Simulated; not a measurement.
## CsCl: single-point calculation

CsCl (8 atoms in the cell), computed with DFT, PBE, plane waves, PAW, no spin polarisation.

The structure derives from a Materials Project entry.

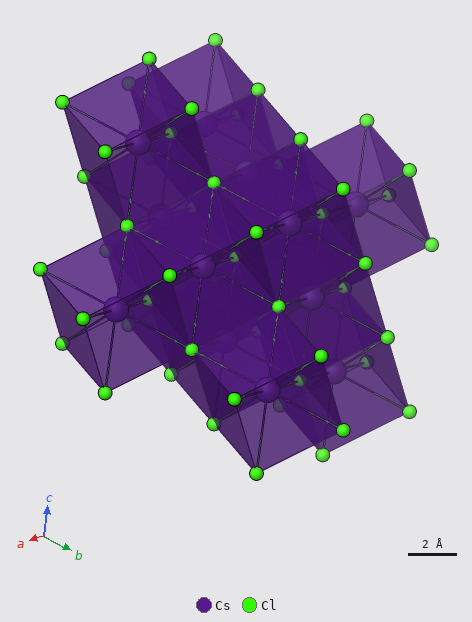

Fig. 1: The input geometry (polyhedral view of the cell of the calculation, seen slightly off an axis; polyhedra are completed across the faces of the cell).

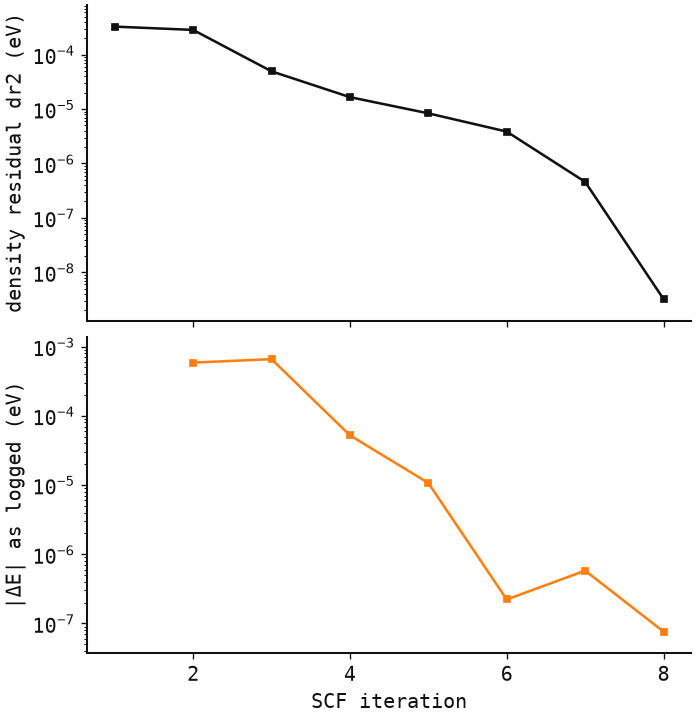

Fig. 2: Convergence of the self-consistent field: density residual dr2 and size of the energy change against the SCF iteration. The residual falls at every step.

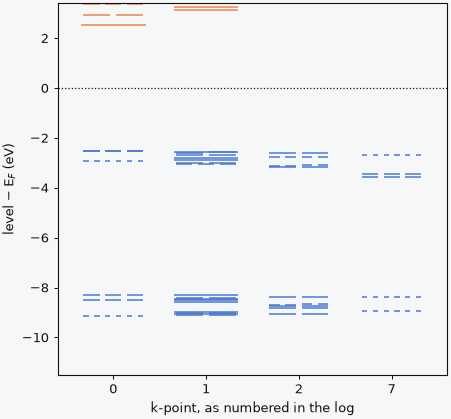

Fig. 3: Kohn–Sham levels near the Fermi level (dotted) at the few k-points that the log prints; levels within 0.02 eV of each other stand side by side. Among these points the highest filled and lowest empty levels are 5.02 eV apart, which is the gap on the mesh.

The input and output of the run follow.

Input
```yaml
crystal:
  lattice:
    - [-4.2029290256, 4.2029290256, 4.2029290256]
    - [4.2029290256, -4.2029290256, 4.2029290256]
    - [4.2029290256, 4.2029290256, -4.2029290256]
  atoms:
    - { symbol: Cs, position: [0.0, 0.0, 0.0] }
    - { symbol: Cs, position: [0.5, 0.5, 0.0] }
    - { symbol: Cs, position: [0.5, 0.0, 0.5] }
    - { symbol: Cs, position: [0.0, 0.5, 0.5] }
    - { symbol: Cl, position: [0.5, 0.5, 0.5] }
    - { symbol: Cl, position: [0.0, 0.0, 0.5] }
    - { symbol: Cl, position: [0.0, 0.5, 0.0] }
    - { symbol: Cl, position: [0.5, 0.0, 0.0] }
basis:
  ecutwfc: 420
kpoints:
  mp_grid: { grid: [4, 4, 4] }
hamiltonian:
  xc: pbe
scf:
  occupations: { method: gaussian, width: 0.02 }
  mixing: { algorithm: msr1, beta: 0.1 }
output:
  forces: true
  eigenvalues: true
  stress: true
```

Launch command:
```bash
dft run input.yaml --threads 1 --pin off --max-ram 2560MiB --backend cpu --events-out ev --progress --plain --runs-dir out
```

Output
```
Engine: dft, x86_64-unknown-linux-gnu
Pseudopotentials: kind: paw
Pseudopotential: Cs, paw, valence charge 9, recommended cutoff 420 eV (normal), Cs.paw
Pseudopotential: Cl, paw, valence charge 7, recommended cutoff 420 eV (normal), Cl.paw
Functional definition: PBE
  parameter kappa = 0.804
  parameter beta = 0.06672455060314922
  exchange = pbe_x(kappa = kappa, mu = beta*pi^2/3)
  correlation = pbe_c(beta = beta)
Crystal: 8 atoms, lattice volume = 296.972 Å³
Basis set: ecut = 420 eV, 5775 PW (Γ), exchange–correlation on 100×100×100 points (8 copies of the dense FFT grid, shifted against one another)
Bands: 40, of which v1, the nominal top of the filled ones, is band 32 counted from 1 (31 counted from 0)
Symmetry: 192 space group operations
Space group: Pm-3m (ITA 221), of the structure as read, at distance tolerance 6.7e-5 Å
k-points: 8 of 64
Non-local potential: Cs, projectors of the file, l = 0: 3, l = 1: 2, l = 2: 2, l = 3: 2
Non-local potential: Cl, projectors of the file, l = 0: 2, l = 1: 2, l = 2: 2
PAW form: soft (Blöchl's): semilocal exchange-correlation on the pseudo side does not see the compensation charge
PAW one-centre angular grid: Cs, 194 points (default); XC on 64 Gauss nodes
PAW one-centre angular grid: Cl, 110 points (default); XC on 64 Gauss nodes
Initial density: superposition of atomic densities (neutral atoms: chi_scale 0, normalization atom), corrected by the library's trained network
Initial wavefunctions: pseudopotential atomic-orbital guess
Functional: x = pbe(κ = 0.804, μ = 0.2195149727645171), c = pbe(β = 0.06672455060314922)
SCF iter   1: F=—  HF=-27016.534712 eV  |F-HF|=—  |Δ(HF+E_count)|=         —  Δρ=2.94e-4  dr2=3.29e-4  ethr=1.77e-3  ⟨swp⟩=13.6  Hψ=1771  notcnv=0
preconditioner: auto → Resta (q_TF=auto, 2.113 Å⁻¹)  ε∞=3.1  [insulator: Δε(μ)=5.023 eV  Ē_g=11.251 eV  σ=0.020 eV  W_gap=1.00  n_scr=42 (ndim 8)  ℏωp=16.1 eV  f_vac=0.000  D(μ)=0.00/eV (n_scr^D=0)  ε∞_Penn≈3.1]
SCF iter   2: F=—  HF=-27016.535297 eV  |F-HF|=—  |Δ(HF+E_count)|=   5.86e-4  Δρ=2.70e-4  dr2=2.86e-4  ethr=5.13e-7  ⟨swp⟩=3.1  Hψ=870  notcnv=0  defer=9
SCF iter   3: F=—  HF=-27016.535956 eV  |F-HF|=—  |Δ(HF+E_count)|=   6.58e-4  Δρ=1.16e-4  dr2=4.95e-5  ethr=4.47e-7  ⟨swp⟩=2.0  Hψ=566  notcnv=0  defer=9
SCF iter   4: F=—  HF=-27016.536008 eV  |F-HF|=—  |Δ(HF+E_count)|=   5.22e-5  Δρ=6.63e-5  dr2=1.66e-5  ethr=7.73e-8  ⟨swp⟩=2.0  Hψ=551  notcnv=0  defer=9
SCF iter   5: F=—  HF=-27016.536018 eV  |F-HF|=—  |Δ(HF+E_count)|=   1.07e-5  Δρ=4.86e-5  dr2=8.36e-6  ethr=2.59e-8  ⟨swp⟩=2.0  Hψ=467  notcnv=0  defer=9
SCF iter   6: F=—  HF=-27016.536018 eV  |F-HF|=—  |Δ(HF+E_count)|=   2.22e-7  Δρ=3.17e-5  dr2=3.86e-6  ethr=1.31e-8  ⟨swp⟩=1.0  Hψ=299  notcnv=0  defer=9
SCF iter   7: F=—  HF=-27016.536018 eV  |F-HF|=—  |Δ(HF+E_count)|=   5.79e-7  Δρ=1.11e-5  dr2=4.59e-7  ethr=6.03e-9  ⟨swp⟩=2.2  Hψ=402  notcnv=0  defer=9
SCF iter   8: F=-27016.536018 eV  HF=-27016.536018 eV  |F-HF|=8.73e-10  |Δ(HF+E_count)|=   7.63e-8  Δρ=9.74e-7  dr2=3.21e-9  ethr=1.56e-10  ⟨swp⟩=9.0  Hψ=1620  notcnv=0
SCF 1 converged in 8 iterations: F = -27016.536018 eV  dr2 = 3.21e-9
  greatest PAW one-centre occupation: 0.925 electrons in one spin orbital (limit 2), on the Cs atom at site 3 (counted from 0), in its partial waves of l = 0
SCF converged after 8 iterations
Free energy (F): -27016.536018 eV
Harris-Foulkes:  -27016.536018 eV  (|F-HF|=8.73e-10)
Internal energy: -27016.536018 eV  (E = F + TS)
E sigma→0 (E₀):  -27016.536018 eV
Fermi energy:    5.047067 eV
--- Per-component energies (eV) ---
  E_band       = -247.908753
  E_kinetic    = 1215.987367
  E_local      = -1797.531460  (includes V_loc(G=0)·N_el)
  E_nonlocal   = 234.028419
  E_hartree    = 584.448041
  E_xc         = -1129.709466
  E_vxc        = -998.960298  (∫ρ·V_xc dr)
  E_paw        = -22903.963324  (= ΣΔE_a)
  E_vpaw       = -70.328303  (= ΣTr[D̂ρ^β])
  E_aug_tail   = 0.000351  (compensation charges beyond the density's cutoff)
  E_ewald      = -3219.795946
  E_smearing   = -0.000000  (= −TS)
  E_closure    = -0.000000  (closes the sum)
  Σ components = -27016.536018   (vs F -27016.536018, Δ=0.00e0)
--- Forces (eV/Å), atoms counted from 1 ---
  atom   1  Cs     0.00000000    -0.00000000     0.00000000
  atom   2  Cs     0.00000000    -0.00000000     0.00000000
  atom   3  Cs     0.00000000    -0.00000000    -0.00000000
  atom   4  Cs     0.00000000     0.00000000     0.00000000
  atom   5  Cl     0.00000000    -0.00000000    -0.00000000
  atom   6  Cl     0.00000000    -0.00000000     0.00000000
  atom   7  Cl     0.00000000    -0.00000000    -0.00000000
  atom   8  Cl     0.00000000    -0.00000000    -0.00000000
  max |Σ_I F_I| component: 1.97e-29 eV/Å
--- Stress (GPa, compression-positive) ---
        0.032902       0.000000       0.000000
        0.000000       0.032902      -0.000000
       -0.000000       0.000000       0.032902
  P = ⅓ Tr σ = 0.0329 GPa (0.329 kbar)
--- Band table (eV; the first three rows and the last of 8) ---
  k-point 0: bands = ["-16.9083", "-16.7882", "-16.7882", "-16.7882", "-9.5630", "-9.4827", "-9.4827", "-9.4827", "-4.0931", "-4.0931", "-4.0931", "-4.0931", "-4.0931", "-4.0931", "-3.4364", "-3.4364", "-3.4364", "-3.2490", "-3.2490", "-3.2490", "2.1266", "2.1266", "2.1266", "2.1266", "2.1266", "2.1266", "2.5072", "2.5072", "2.5072", "2.5386", "2.5386", "2.5386", "7.5554", "7.9829", "7.9829", "8.4333", "8.4333", "8.4333", "8.5160", "8.5160"]
  k-point 1: bands = ["-16.8900", "-16.8050", "-16.7888", "-16.7888", "-9.5669", "-9.5117", "-9.4884", "-9.4884", "-4.0464", "-4.0464", "-4.0049", "-3.9682", "-3.9682", "-3.9360", "-3.5414", "-3.4672", "-3.4047", "-3.3668", "-3.3668", "-3.2718", "1.9914", "1.9914", "1.9945", "2.0585", "2.0585", "2.1724", "2.2467", "2.3720", "2.3720", "2.4572", "2.4688", "2.4940", "8.1679", "8.3081", "8.5275", "8.6227", "8.9468", "8.9555", "8.9555", "8.9927"]
  k-point 2: bands = ["-16.8466", "-16.8466", "-16.7893", "-16.7893", "-9.5555", "-9.5555", "-9.4941", "-9.4941", "-3.9984", "-3.9984", "-3.7814", "-3.7814", "-3.7025", "-3.7025", "-3.6371", "-3.6371", "-3.6256", "-3.6256", "-3.3337", "-3.3337", "1.8649", "1.8649", "1.9256", "1.9256", "1.9444", "1.9444", "2.2953", "2.2953", "2.2982", "2.2982", "2.4408", "2.4408", "8.7269", "8.7269", "9.2587", "9.2587", "9.5503", "9.5503", "9.9736", "9.9736"]
  k-point 7: bands = ["-16.8441", "-16.8441", "-16.8441", "-16.7354", "-9.5897", "-9.5897", "-9.5897", "-9.4165", "-3.9138", "-3.9138", "-3.9138", "-3.9014", "-3.9014", "-3.9014", "-3.3223", "-3.3223", "-3.3223", "-3.3223", "-3.3223", "-3.3223", "1.4891", "1.4891", "1.4891", "1.5838", "1.5838", "1.5838", "2.3542", "2.3542", "2.3542", "2.3542", "2.3542", "2.3542", "8.9280", "8.9280", "8.9280", "9.8772", "9.8772", "9.8772", "10.7931", "10.7931"]
```

Key numbers

| quantity | value |
| --- | --- |
| outcome | converged |
| space group (tolerance 0.01 Å) | Pm-3m (221) |
| electrons treated | 64 |
| free energy | −27016.5360 eV |
| Fermi energy | 5.047 eV |
| gap on the k-point mesh | 5.02 eV |
| pressure | 0.03 GPa |
| largest force (length of the vector) | under 0.001 eV/Å |
| hardware | 1 thread of Intel Xeon (Granite Rapids), 64 GiB of memory available, shared host |
| wall time | 4.9 s |
| peak memory | 0.56 GiB |

Settings noted for this run: scf.mixing.algorithm set to msr1; scf.mixing.beta set to 0.1.
